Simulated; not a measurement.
## SiC: 6 runs along one coordinate

System: SiC (P3m1, 4 atoms in the cell).
Method: DFT PBE, scalar-relativistic, plane waves, PAW, no spin polarisation.

The 6 runs differ only in the geometry, by a shift of atoms along one path in a fixed cell. The shift s is measured from run 4: Si2 moves along the Cartesian direction (0.00, 0.00, −1.00), and Si1, C3 and C4 with it in fixed proportion. The structure derives from an entry of the Crystallography Open Database.

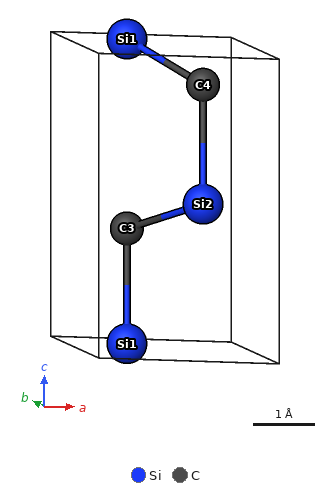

Figure 1. The structure of run 4 (ball-and-stick view of the cell of the calculation, seen slightly off an axis; atoms are numbered from 1 in the order of the input). An atom can appear more than once, as a periodic image.

**Input of run 4**
```yaml
crystal:
  lattice:
    - [3.0759982064, 0.0, 0.0]
    - [-1.5379991032, 2.6638925888, 0.0]
    - [0.0, 0.0, 5.048]
  atoms:
    - { symbol: Si, position: [0.3333333333, 0.6666666667, 0.0059429477] }
    - { symbol: Si, position: [0.6666666667, 0.3333333333, 0.4940570523] }
    - { symbol: C, position: [0.3333333333, 0.6666666667, 0.3839676564] }
    - { symbol: C, position: [0.6666666667, 0.3333333333, 0.8860323436] }
basis:
  ecutwfc: 420
kpoints:
  mp_grid: { grid: [12, 12, 6] }
hamiltonian:
  xc: pbe
scf:
  occupations: { method: gaussian, width: 0.05 }
output:
  forces: true
  stress: true
  eigenvalues: true
```

Command:
```bash
dft run input.yaml --threads 2 --pin off --max-ram 5120MiB --backend cpu --events-out ev --progress --plain --runs-dir out
```

Run 5 differs from it as follows:
```diff
-    - { symbol: Si, position: [0.3333333333, 0.6666666667, 0.0059429477] }
-    - { symbol: Si, position: [0.6666666667, 0.3333333333, 0.4940570523] }
-    - { symbol: C, position: [0.3333333333, 0.6666666667, 0.3839676564] }
-    - { symbol: C, position: [0.6666666667, 0.3333333333, 0.8860323436] }
+    - { symbol: Si, position: [0.3333333333, 0.6666666667, 0.0089144216] }
+    - { symbol: Si, position: [0.6666666667, 0.3333333333, 0.4910855784] }
+    - { symbol: C, position: [0.3333333333, 0.6666666667, 0.3834514846] }
+    - { symbol: C, position: [0.6666666667, 0.3333333333, 0.8865485154] }
```

**Results, with one run withheld**

```tsv
run	shift s of Si2 (Å)	free energy per atom, from the lowest run given (meV)	pressure (GPa)	gap on the mesh (eV)	force along the path (eV/Å)
1	−0.1500	115.86	6.25	2.15	7.917
2	−0.0900	27.40	4.33	2.33	3.905
3	−0.0150	0.00	3.74	2.33	−0.972
4	0.0000	5.47	3.85	2.33	−1.946
5	0.0150	?	?	?	?
6	0.0600	64.11	5.13	2.31	−5.891
```

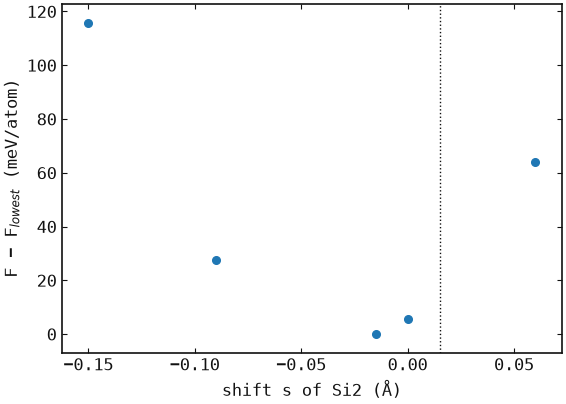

Figure 2. Free energy per atom of the runs given; the dotted line marks run 5.

Estimate the energy of run 5 from the others.

A cubic polynomial in the coordinate, fitted to the 5 runs given, misses them by at most 0.03 meV per atom. With x = s + 0.0390, it reads F = −1.2547 − 144.73 x + 8164.1 x² − 335.58 x³ (meV per atom). At run 5 it gives 14.68 meV per atom, and the run itself gives 14.60. The slope of the fit gives a force −dF/ds of −2.936 eV/Å along the path (summed over the atoms that move), and the printed forces give −2.923 eV/Å. The fit has its minimum at s = −0.0301 Å. The gap on the mesh lies between 2.15 eV (run 1) and 2.33 eV (run 2); run 5 has 2.33 eV. These are gaps of this functional on this mesh, which can miss the band edges; they aren't the measured gap.

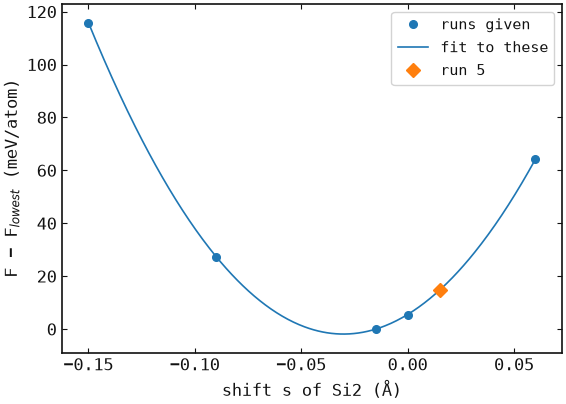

Figure 3. The fit and the withheld run.

**Output, shortened to warnings, some set-up lines, iterations and results (run 5)**
```
Basis set: ecut = 420 eV, 785 PW (Γ), exchange–correlation on 48×48×72 points (8 copies of the dense FFT grid, shifted against one another)
Symmetry: 6 space group operations
k-points: 100 of 864 (time reversal used)
Initial density: superposition of atomic densities (neutral atoms: chi_scale 0, normalization atom), corrected by the library's trained network
[...]
SCF iter   1: F=—  HF=-1774.200449 eV  |F-HF|=—  |Δ(HF+E_count)|=         —  Δρ=2.53e-3  dr2=2.81e-3  ethr=1.77e-3  ⟨swp⟩=5.2  Hψ=7875  notcnv=0
SCF iter   2: F=—  HF=-1774.200357 eV  |F-HF|=—  |Δ(HF+E_count)|=   9.25e-5  Δρ=9.40e-4  dr2=2.15e-4  ethr=1.76e-5  ⟨swp⟩=2.3  Hψ=2828  notcnv=0
SCF iter   3: F=—  HF=-1774.200388 eV  |F-HF|=—  |Δ(HF+E_count)|=   3.07e-5  Δρ=4.07e-4  dr2=2.92e-5  ethr=1.34e-6  ⟨swp⟩=2.2  Hψ=1950  notcnv=0
SCF iter   4: F=—  HF=-1774.200412 eV  |F-HF|=—  |Δ(HF+E_count)|=   2.43e-5  Δρ=9.04e-5  dr2=2.62e-6  ethr=1.82e-7  ⟨swp⟩=2.3  Hψ=2015  notcnv=0
SCF iter   5: F=—  HF=-1774.200413 eV  |F-HF|=—  |Δ(HF+E_count)|=   1.33e-6  Δρ=2.67e-5  dr2=3.08e-7  ethr=1.64e-8  ⟨swp⟩=2.4  Hψ=1895  notcnv=0
SCF iter   6: F=-1774.200413 eV  HF=-1774.200413 eV  |F-HF|=5.34e-9  |Δ(HF+E_count)|=   7.26e-8  Δρ=5.00e-6  dr2=6.14e-9  ethr=6.25e-10  ⟨swp⟩=5.9  Hψ=6192  notcnv=0
SCF 1 converged in 6 iterations: F = -1774.200413 eV  dr2 = 6.14e-9
SCF converged after 6 iterations
Free energy (F): -1774.200413 eV
Harris-Foulkes:  -1774.200413 eV  (|F-HF|=5.34e-9)
Internal energy: -1774.200413 eV  (E = F + TS)
E sigma→0 (E₀):  -1774.200413 eV
Fermi energy:    10.943750 eV
--- Per-component energies (eV) ---
  E_band       = 57.357029
  E_kinetic    = 271.858902
  E_local      = -211.819757  (includes V_loc(G=0)·N_el)
  E_nonlocal   = 103.738388
  E_hartree    = 65.474735
  E_xc         = -211.154907
  E_vxc        = -218.932414  (∫ρ·V_xc dr)
  E_paw        = -1224.184049  (= ΣΔE_a)
  E_vpaw       = -18.437342  (= ΣTr[D̂ρ^β])
  E_aug_tail   = 0.000028  (compensation charges beyond the density's cutoff)
  E_ewald      = -568.113752
  E_smearing   = -0.000000  (= −TS)
  E_closure    = -0.000000  (closes the sum)
  Σ components = -1774.200413   (vs F -1774.200413, Δ=0.00e0)
--- Forces (eV/Å), atoms counted from 1 ---
  atom   1  Si    -0.00000000     0.00000000    -0.78754775
  atom   2  Si     0.00000000    -0.00000000     2.09593633
  atom   3  C     -0.00000000     0.00000000    -0.54069329
  atom   4  C     -0.00000000    -0.00000000    -0.76773001
  max |Σ_I F_I| component: 3.47e-5 eV/Å
--- Stress (GPa, compression-positive) ---
        5.471603      -0.000000       0.000000
       -0.000000       5.471603      -0.000000
        0.000000      -0.000000       1.213506
  P = ⅓ Tr σ = 4.0522 GPa (40.522 kbar)
```

Time and hardware: 6 timed runs behind this (PBE single point; inputs of 4 atoms) took 2.4 to 2.6 s of wall time each (median 2.6 s), on 2 threads of Arm Neoverse V1. The hosts were shared, so the times are rough. The program was a development build.
